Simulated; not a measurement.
SnS (space group Cmcm, No. 63): a calculation's input that goes back to an entry of the Crystallography Open Database (an earlier step may have relaxed or displaced it).

```yaml
crystal:
  lattice:
    - [4.14800, 0.00000, 0.00000]
    - [0.00000, 11.48000, 0.00000]
    - [0.00000, 0.00000, 4.17700]
  atoms:
    - { symbol: Sn, position: [0.00000, 0.12000, 0.25000] }
    - { symbol: Sn, position: [0.50000, 0.38000, 0.75000] }
    - { symbol: S, position: [0.00000, 0.34900, 0.25000] }
    - { symbol: S, position: [0.50000, 0.15100, 0.75000] }
    - { symbol: Sn, position: [0.50000, 0.62000, 0.25000] }
    - { symbol: Sn, position: [0.00000, 0.88000, 0.75000] }
    - { symbol: S, position: [0.50000, 0.84900, 0.25000] }
    - { symbol: S, position: [0.00000, 0.65100, 0.75000] }
```

Bonds are taken as S–Sn below 3.3 Å. Atoms with one bond or none are removed and atoms with two bonds are replaced by edges, until no such atom is left.

Derive the underlying net.

The result is a uninodal 5-connected, two-periodic (layers) net: Sn and S are 5-connected nodes. The layers lie parallel to (010).

```tsv
node	links	point symbol	coordination sequence
Sn and S	5	4⁸·6²	5 12 20 28 36 44
```

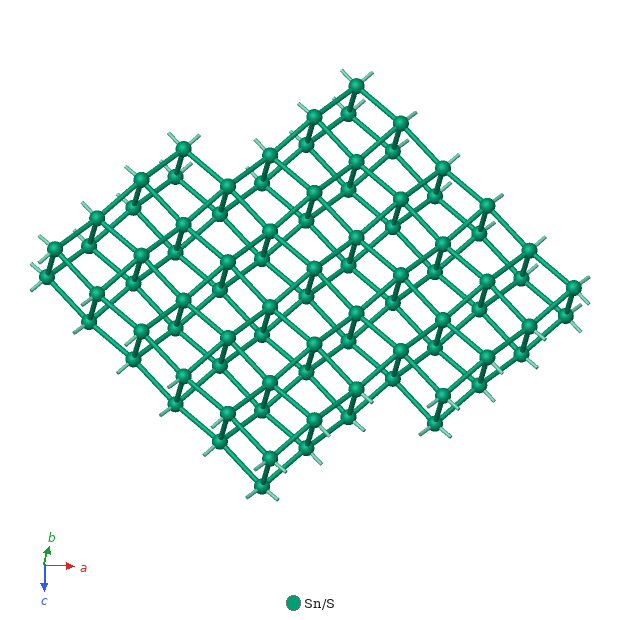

Nodes are coloured by topological kind. One layer is drawn. Edges to nodes outside the piece are drawn as stubs.

Time and hardware: the PBEsol single point behind this (16 atoms in its input) took 9 s of wall time on 4 threads (processor not recorded). Command: `dft run input.yaml --threads 4 --pin off --max-ram 5120MiB --backend cpu --events-out ev --progress --plain --runs-dir out`. The program was a development build.
